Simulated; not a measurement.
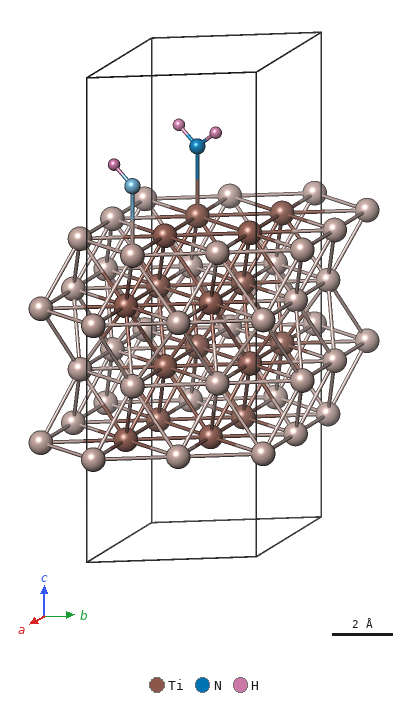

Fig. 1: The input geometry (ball-and-stick view of the cell of the calculation, with the vacuum cut short, seen slightly off an axis; neighbours outside the cell are drawn fainter). An atom can appear more than once, as a periodic image.

## Run report: Ti$_{16}$H$_{2}$N, geometry relaxation (part 1 of 5)

The run: geometry relaxation of Ti$_{16}$H$_{2}$N (slab, 19 atoms in the cell). Method and program: DFT PBE+D3(BJ), scalar-relativistic, plane waves, PAW, spin-polarised.

The structure derives from an entry of the Crystallography Open Database. The input holds or restrains some coordinates. It belongs to a series of runs on one base structure; here: 1 NH2 a cell, anchor, over a top Ti site.

Input file:
```yaml
crystal:
  lattice:
    - [5.7729299511, 0.0, 0.0]
    - [-2.8864649755, 4.9995039919, 0.0]
    - [0.0, 0.0, 25.4749747967]
  atoms:
    - { symbol: Ti, position: [0.3333333333, 0.1666666667, 0.3140336767] }
    - { symbol: Ti, position: [0.3333333333, 0.6666666667, 0.3140336767] }
    - { symbol: Ti, position: [0.8333333333, 0.1666666667, 0.3140336767] }
    - { symbol: Ti, position: [0.8333333333, 0.6666666667, 0.3140336767] }
    - { symbol: Ti, position: [0.1666666667, 0.3333333333, 0.4038096697] }
    - { symbol: Ti, position: [0.1666666667, 0.8333333333, 0.4038096697] }
    - { symbol: Ti, position: [0.6666666667, 0.3333333333, 0.4038096697] }
    - { symbol: Ti, position: [0.6666666667, 0.8333333333, 0.4038096697] }
    - { symbol: Ti, position: [0.3333333333, 0.1666666667, 0.4969352585] }
    - { symbol: Ti, position: [0.3333333333, 0.6666666667, 0.4969352585] }
    - { symbol: Ti, position: [0.8333333333, 0.1666666667, 0.4969352585] }
    - { symbol: Ti, position: [0.8333333333, 0.6666666667, 0.4969352585] }
    - { symbol: Ti, position: [0.1666666667, 0.3333333333, 0.5823076605] }
    - { symbol: Ti, position: [0.1666666667, 0.8333333333, 0.5823076605] }
    - { symbol: Ti, position: [0.6666666667, 0.3333333333, 0.5823076605] }
    - { symbol: Ti, position: [0.6666666667, 0.8333333333, 0.5823076605] }
    - { symbol: "N", position: [0.1666666667, 0.3333333333, 0.6773028477], spin: 1.0 }
    - { symbol: H, position: [0.2880575142, 0.4881549676, 0.7013990963] }
    - { symbol: H, position: [0.0452758192, 0.1785116991, 0.7013990963] }
basis:
  ecutwfc: 420
kpoints:
  mp_grid: { grid: [4, 4, 1] }
hamiltonian:
  xc: pbe
  dispersion: d3bj
scf:
  occupations: { method: gaussian, width: 0.1 }
output:
  forces: true
  eigenvalues: true
  populations: true
  write_density: true
  write_potential: true
  elf: true
  volumetric_format: npy
magnetization:
  spin_polarized: true
relax:
  adjacent_minimum: "off"
  f_tol: 0.04
  max_steps: 100
  constraints: [{ sites: [0, 1, 2, 3, 4, 5, 6, 7] }]
efield:
  axis: 3
  dipole_correction: true
  ramp_width: 0.04
```

Launch command:
```bash
dft run input.yaml --threads 8 --pin off --max-ram 20480MiB --backend cpu --events-out ev --progress --plain --runs-dir out
```

Output:
```
Engine: dft, x86_64-unknown-linux-gnu
Pseudopotentials: kind: paw
Pseudopotential: Ti, paw, valence charge 12, recommended cutoff 420 eV (normal), Ti.paw
Pseudopotential: N, paw, valence charge 5, recommended cutoff 420 eV (normal), N.paw
Pseudopotential: H, paw, valence charge 1, recommended cutoff 420 eV (normal), H.paw
Functional definition: PBE
  parameter kappa = 0.804
  parameter beta = 0.06672455060314922
  exchange = pbe_x(kappa = kappa, mu = beta*pi^2/3)
  correlation = pbe_c(beta = beta)
Crystal: 19 atoms, lattice volume = 735.253 Å³
Basis set: ecut = 420 eV, 14473 PW (Γ), exchange–correlation on 80×80×360 points (8 copies of the dense FFT grid, shifted against one another)
Bands: 120, of which v1, the nominal top of the filled ones, is band 100 counted from 1 (99 counted from 0)
Symmetry: 1 space group operations
k-points: 10 of 16 (time reversal used)
Non-local potential: Ti, projectors of the file, l = 0: 3, l = 1: 2, l = 2: 3, l = 3: 1
Non-local potential: N, projectors of the file, l = 0: 2, l = 1: 2, l = 2: 1
Non-local potential: H, projectors of the file, l = 0: 2, l = 1: 1
PAW form: soft (Blöchl's): semilocal exchange-correlation on the pseudo side does not see the compensation charge
PAW one-centre angular grid: Ti, 590 points (default); XC on 64 Gauss nodes
PAW one-centre angular grid: N, 110 points (default); XC on 64 Gauss nodes
PAW one-centre angular grid: H, 110 points (default); XC on 64 Gauss nodes
Initial density: superposition of atomic densities (neutral atoms: chi_scale 0, normalization atom)
Starting moments: Σ|m| = 1 μB on 1 of 19 sites
Initial wavefunctions: pseudopotential atomic-orbital guess
Functional: x = pbe(κ = 0.804, μ = 0.2195149727645171), c = pbe(β = 0.06672455060314922)
```

The PBE+D3(BJ) relaxation behind this (19 atoms in its input) took 54 min (wall time) on 8 threads of Intel Xeon at 2.5 GHz (Skylake/Cascade Lake), with a peak memory of 4.1 GiB. The host was shared with other jobs. The program was a development build.
